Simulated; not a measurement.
## What a change does: single-point calculation on NiGe

System: NiGe (8 atoms in the cell).
Method of run A: DFT PBE, scalar-relativistic, plane waves, PAW, no spin polarisation.

The structure derives from an entry of the Crystallography Open Database. Text and figures count atoms from 1; the logs count them from 0 in places.

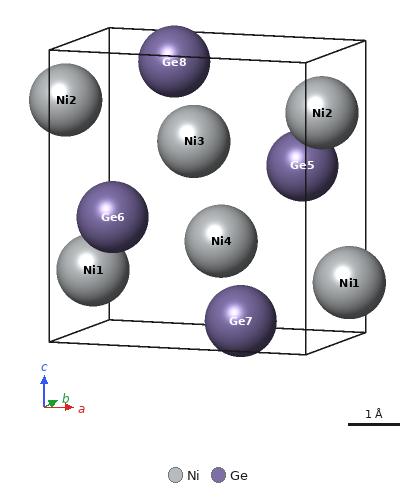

**Figure 1.** The structure (spheres-only view of the cell of the calculation, seen slightly off an axis; atoms are numbered from 1 in the order of the input).

Input, run A:
```yaml
crystal:
  lattice:
    - [5.381, 0.0, 0.0]
    - [0.0, 3.428, 0.0]
    - [0.0, 0.0, 5.811]
  atoms:
    - { symbol: Ni, position: [0.995, 0.75, 0.19] }
    - { symbol: Ni, position: [0.005, 0.25, 0.81] }
    - { symbol: Ni, position: [0.505, 0.25, 0.69] }
    - { symbol: Ni, position: [0.495, 0.75, 0.31] }
    - { symbol: Ge, position: [0.812, 0.75, 0.583] }
    - { symbol: Ge, position: [0.188, 0.25, 0.417] }
    - { symbol: Ge, position: [0.688, 0.25, 0.083] }
    - { symbol: Ge, position: [0.312, 0.75, 0.917] }
basis:
  ecutwfc: 420
kpoints:
  mp_grid: { grid: [8, 10, 6] }
hamiltonian:
  xc: pbe
scf:
  occupations: { method: gaussian, width: 0.1 }
output:
  forces: true
  stress: true
  eigenvalues: true
  populations: true
```

Command:
```bash
dft run input.yaml --threads 2 --pin off --max-ram 5120MiB --backend cpu --events-out ev --progress --plain --runs-dir out
```

Hardware: 2 threads of Intel Xeon @ 2.70GHz, 189 GiB of memory available, shared host.

Output, shortened to warnings, some set-up lines, iterations and results (run A):
```
Basis set: ecut = 420 eV, 2113 PW (Γ), exchange–correlation on 72×48×80 points (8 copies of the dense FFT grid, shifted against one another)
Symmetry: 8 space group operations
k-points: 120 of 480
Initial density: superposition of atomic densities (neutral atoms: chi_scale 0, normalization atom), corrected by the library's trained network
[...]
SCF iter   1: F=—  HF=-40541.222412 eV  |F-HF|=—  |Δ(HF+E_count)|=         —  Δρ=3.08e-3  dr2=2.93e-3  ethr=1.77e-3  ⟨swp⟩=5.2  Hψ=29336  notcnv=0  defer=235
SCF iter   2: F=—  HF=-40541.222053 eV  |F-HF|=—  |Δ(HF+E_count)|=   3.59e-4  Δρ=1.54e-3  dr2=9.30e-4  ethr=2.29e-6  ⟨swp⟩=2.0  Hψ=17602  notcnv=0  defer=249
SCF iter   3: F=—  HF=-40541.222207 eV  |F-HF|=—  |Δ(HF+E_count)|=   1.53e-4  Δρ=5.21e-4  dr2=2.45e-4  ethr=7.26e-7  ⟨swp⟩=2.0  Hψ=11757  notcnv=0  defer=249
SCF iter   4: F=—  HF=-40541.222182 eV  |F-HF|=—  |Δ(HF+E_count)|=   2.44e-5  Δρ=1.50e-4  dr2=3.02e-5  ethr=1.91e-7  ⟨swp⟩=2.2  Hψ=10305  notcnv=0  defer=249
SCF iter   5: F=—  HF=-40541.222210 eV  |F-HF|=—  |Δ(HF+E_count)|=   2.80e-5  Δρ=3.55e-5  dr2=1.44e-6  ethr=2.36e-8  ⟨swp⟩=2.0  Hψ=11316  notcnv=0  defer=249
SCF iter   6: F=—  HF=-40541.222210 eV  |F-HF|=—  |Δ(HF+E_count)|=   6.59e-8  Δρ=1.32e-5  dr2=1.28e-7  ethr=1.13e-9  ⟨swp⟩=2.0  Hψ=14710  notcnv=0  defer=249
SCF iter   7: F=-40541.222210 eV  HF=-40541.222210 eV  |F-HF|=7.02e-8  |Δ(HF+E_count)|=   1.06e-9  Δρ=7.70e-6  dr2=3.67e-8  ethr=7.81e-11  ⟨swp⟩=8.7  Hψ=37585  notcnv=0
SCF 1 converged in 7 iterations: F = -40541.222210 eV  dr2 = 3.67e-8
SCF converged after 7 iterations
Free energy (F): -40541.222210 eV
Harris-Foulkes:  -40541.222210 eV  (|F-HF|=7.02e-8)
Internal energy: -40541.209427 eV  (E = F + TS)
E sigma→0 (E₀):  -40541.215818 eV
Entropy (-TS):   -0.012784 eV (-1.598 meV/atom)
Fermi energy:    15.544775 eV
--- Per-component energies (eV) ---
  E_band       = -1568.532154
  E_kinetic    = 1589.540053
  E_local      = -23414.616038  (includes V_loc(G=0)·N_el)
  E_nonlocal   = 4225.534575
  E_hartree    = 10053.194075
  E_xc         = -646.227724
  E_vxc        = -702.527747  (∫ρ·V_xc dr)
  E_paw        = -14609.477769  (= ΣΔE_a)
  E_vpaw       = -3372.881313  (= ΣTr[D̂ρ^β])
  E_aug_tail   = 0.003487  (compensation charges beyond the density's cutoff)
  E_ewald      = -17739.160084
  E_smearing   = -0.012784  (= −TS)
  E_closure    = -0.000000  (closes the sum)
  Σ components = -40541.222210   (vs F -40541.222210, Δ=0.00e0)
--- Forces (eV/Å), atoms counted from 1 ---
  atom   1  Ni    -0.08193834     0.00000000    -0.04251242
  atom   2  Ni     0.08193834     0.00000000     0.04251242
  atom   3  Ni     0.08193834     0.00000000    -0.04251242
  atom   4  Ni    -0.08193834     0.00000000     0.04251242
  atom   5  Ge    -0.04072557     0.00000000     0.14052978
  atom   6  Ge     0.04072557     0.00000000    -0.14052978
  atom   7  Ge     0.04072557     0.00000000     0.14052978
  atom   8  Ge    -0.04072557     0.00000000    -0.14052978
  max |Σ_I F_I| component: 2.08e-17 eV/Å
--- Stress (GPa, compression-positive) ---
        3.666809       0.000000       0.000000
        0.000000       3.304455       0.000000
        0.000000       0.000000       3.845902
  P = ⅓ Tr σ = 3.6057 GPa (36.057 kbar)
--- Löwdin populations: 8 sites ---
  site symbol       q [e]
     0     Ni     17.4735
     1     Ni     17.4735
     2     Ni     17.4735
     3     Ni     17.4735
     4     Ge     14.3480
     5     Ge     14.3480
     6     Ge     14.3480
     7     Ge     14.3480
  spilling = 0.005580 (of n_electrons = 128.000000)
```

For run B the input was changed thus:
```diff
-    - { symbol: Ni, position: [0.995, 0.75, 0.19] }
-    - { symbol: Ni, position: [0.005, 0.25, 0.81] }
-    - { symbol: Ni, position: [0.505, 0.25, 0.69] }
-    - { symbol: Ni, position: [0.495, 0.75, 0.31] }
-    - { symbol: Ge, position: [0.812, 0.75, 0.583] }
-    - { symbol: Ge, position: [0.188, 0.25, 0.417] }
-    - { symbol: Ge, position: [0.688, 0.25, 0.083] }
-    - { symbol: Ge, position: [0.312, 0.75, 0.917] }
+    - { symbol: Ni, position: [0.9935549059, 0.75, 0.1888442993] }
+    - { symbol: Ni, position: [0.0064450941, 0.25, 0.8111557007] }
+    - { symbol: Ni, position: [0.5064450941, 0.25, 0.6888442993] }
+    - { symbol: Ni, position: [0.4935549059, 0.75, 0.3111557007] }
+    - { symbol: Ge, position: [0.811588456, 0.75, 0.5861056871] }
+    - { symbol: Ge, position: [0.188411544, 0.25, 0.4138943129] }
+    - { symbol: Ge, position: [0.688411544, 0.25, 0.0861056871] }
+    - { symbol: Ge, position: [0.311588456, 0.75, 0.9138943129] }
+  max_iter: 60
-  populations: true
+magnetization:
+  spin_polarized: true
+  initial_magnetization: 7
```

What does this change do to the results?

With the same functional and potentials, run B lies 0.9 meV per atom lower. The largest force goes from 0.146 to 0.002 eV/Å. With spin allowed, the absolute moment of the cell comes to 0.00 μB. The SCF takes 14 iterations against 7. On the same kind of shared host run B took about 3.2 times as long. The two runs start from different initial densities, which also moves the count.

Output, shortened to warnings, some set-up lines, iterations and results (run B):
```
WARN: the starting moments were not kept: the SCF closed with an absolute magnetisation of 1.3e-7 μB, where they sum to 7 μB in size (8 sites). That is at most 0.1 of that sum. Measured as dr2_m measures the in/out step, that magnetisation stands 2.4e-15 eV from none, at or under the dr2_threshold of 1.0e-7 eV: it is no larger than a step whose dr2_m would equal this threshold. The system may …
Basis set: ecut = 420 eV, 2113 PW (Γ), exchange–correlation on 72×48×80 points (8 copies of the dense FFT grid, shifted against one another)
Symmetry: 8 space group operations
k-points: 120 of 480
Initial density: superposition of atomic densities (chi_scale 0.1, normalization cell)
[...]
SCF iter   1: F=—  HF=-40525.516935 eV  |F-HF|=—  |Δ(HF+E_count)|=         —  Δρ=4.61e-2 (↑3.43e-2 ↓4.61e-2)  dr2=9.17e-1  dr2_m=1.36e0  M=7.000 μB ∫|m|=7.019 μB  β_m=0.30  …
SCF iter   2: F=—  HF=-40533.960212 eV  |F-HF|=—  |Δ(HF+E_count)|=         —  Δρ=1.08e-1 (↑7.27e-2 ↓1.08e-1)  dr2=2.80e0  dr2_m=7.71e0  M=0.377 μB ∫|m|=0.426 μB  β_m=0.30  …
SCF iter   3: F=—  HF=-40537.408245 eV  |F-HF|=—  |Δ(HF+E_count)|=    3.45e0  Δρ=7.63e-2 (↑5.42e-2 ↓7.63e-2)  dr2=1.74e0  dr2_m=3.99e0  M=0.271 μB ∫|m|=0.311 μB  β_m=0.65  …
SCF iter   4: F=—  HF=-40541.473174 eV  |F-HF|=—  |Δ(HF+E_count)|=    4.06e0  Δρ=1.86e-2 (↑1.83e-2 ↓1.86e-2)  dr2=1.43e0  dr2_m=4.12e-4  M=0.008 μB ∫|m|=0.024 μB  β_m=0.58  …
SCF iter   5: F=—  HF=-40541.260189 eV  |F-HF|=—  |Δ(HF+E_count)|=   2.13e-1  Δρ=5.21e-3 (↑5.20e-3 ↓5.21e-3)  dr2=1.48e-1  dr2_m=3.53e-3  M=-0.003 μB ∫|m|=0.013 μB  β_m=0.78  …
[... 5 lines ...]
SCF iter  11: F=—  HF=-40541.229333 eV  |F-HF|=—  |Δ(HF+E_count)|=   5.10e-7  Δρ=1.87e-5 (↑1.87e-5 ↓1.80e-5)  dr2=1.25e-6  dr2_m=3.33e-10  M=-0.000 μB ∫|m|=0.000 μB  β_m=0.98 …
SCF iter  12: F=—  HF=-40541.229334 eV  |F-HF|=—  |Δ(HF+E_count)|=   9.97e-8  Δρ=1.07e-5 (↑1.07e-5 ↓9.94e-6)  dr2=3.45e-7  dr2_m=1.73e-10  M=-0.000 μB ∫|m|=0.000 μB  β_m=0.99 …
SCF iter  13: F=—  HF=-40541.229334 eV  |F-HF|=—  |Δ(HF+E_count)|=   2.71e-8  Δρ=1.01e-6 (↑1.01e-6 ↓9.24e-7)  dr2=2.93e-9  dr2_m=2.24e-12  M=-0.000 μB ∫|m|=0.000 μB  β_m=0.99 …
SCF iter  14: F=-40541.229334 eV  HF=-40541.229334 eV  |F-HF|=1.41e-9  |Δ(HF+E_count)|=  2.18e-10  Δρ=6.86e-7 (↑6.82e-7 ↓6.86e-7)  dr2=1.57e-9  dr2_m=9.34e-15  M=-0.000 μB …
SCF 1 converged in 14 iterations: F = -40541.229334 eV  dr2 = 1.57e-9
WARN: the starting moments were not kept: the SCF closed with an absolute magnetisation of 1.3e-7 μB, where they sum to 7 μB in size (8 sites). That is at most 0.1 of that sum. Measured as dr2_m measures the in/out step, that magnetisation stands 2.4e-15 eV from none, at or under the dr2_threshold …
SCF converged after 14 iterations
Magnetization: -0.0000 μB (64.0000 up, 64.0000 down)
Absolute magnetization: 0.0000 μB (∫|ρ↑−ρ↓|, with the PAW one-centre terms)
Spin contamination: 0.0000 ħ² per cell (⟨S²⟩ above its minimum at these occupations)
Per-site moments (μB) at R_I (Å): [(-1.0049707430593262e-8, 0.9657641390749546), (-1.0049707138649921e-8, 0.9657641390749548), (-1.0049707108124697e-8, 0.965764139074955), (-1.0049707008982872e-8, 0.9657641390749548), (-4.186161661195509e-9, 0.9657641390749548), (-4.186161580587163e-9, …
Free energy (F): -40541.229334 eV
Harris-Foulkes:  -40541.229334 eV  (|F-HF|=1.41e-9)
Internal energy: -40541.216897 eV  (E = F + TS)
E sigma→0 (E₀):  -40541.223115 eV
Entropy (-TS):   -0.012437 eV (-1.555 meV/atom)
Fermi energy:    15.545769 eV
--- Per-component energies (eV) ---
  E_band       = -1568.120988
  E_kinetic    = 1589.427609
[...]
```

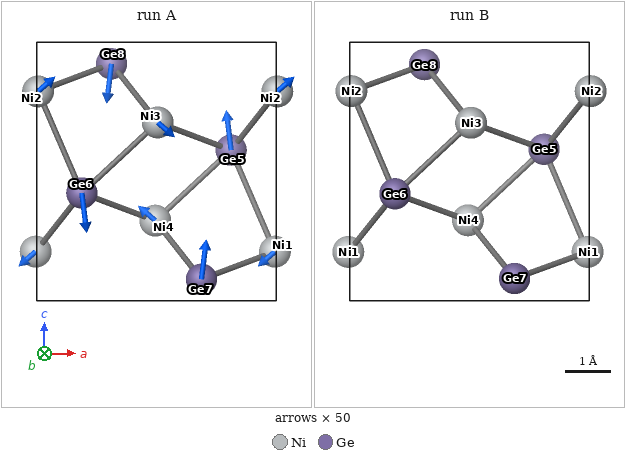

**Figure 2.** The two input geometries at one scale (ball-and-stick view of the cell of the calculation, along the b axis). The blue arrows on the first give the shifts of the atoms relative to the cell, with their mean removed, magnified 50 times. The largest moves, 0.018 Å, are those of Ge5, Ge6, Ge7 and Ge8. By element the largest moves are Ge 0.018 Å, Ni 0.010 Å. (The mean shift of all atoms is removed.) The cell doesn't change. Among the contacts that change: Ni1–Ge5 2.487 → 2.508 Å, Ni1–Ge7 2.460 → 2.448 Å, Ni1–Ge8 2.329 → 2.341 Å.

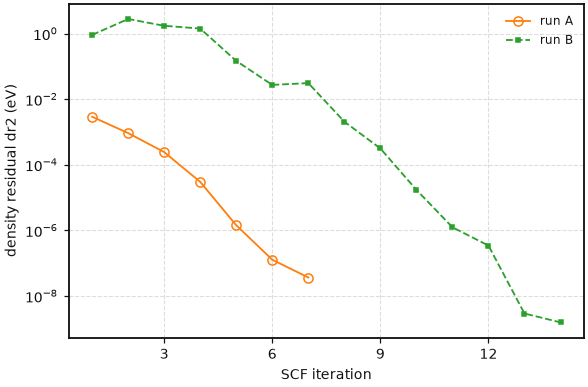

**Figure 3.** Convergence of the two runs: density residual dr2 against the SCF iteration. Run A takes 7 iterations in all, and run B takes 14.

The two runs side by side:

| quantity | run A | run B |
| --- | --- | --- |
| outcome | converged | converged |
| free energy per atom (eV) | −5067.6528 | −5067.6537 |
| energy per atom, smearing taken to zero (eV) | −5067.6520 | −5067.6529 |
| gap on the mesh (eV) | 0.00 | 0.00 |
| pressure (GPa) | 3.61 | 3.46 |
| largest force (eV/Å) | 0.146 | 0.002 |
| SCF iterations | 7 | 14 |
| irreducible k-points | 120 | 120 |
| plane waves at Γ | 2113 | 2113 |
| net moment of the cell (μB) | – | 0.00 |
| absolute moment of the cell (μB) | – | 0.00 |
| wall time (shared host) | 51 s | 2.7 min |

For run A: The run has no spin polarisation, so a magnetic state may lie lower. For run B: This input holds a deliberate fault: a spin that needn't suit the system (`magnetization`). It hardly changed the energy here: the run converged to that of the sound run within 1 meV per atom. Warnings: starting moments were lost or changed.
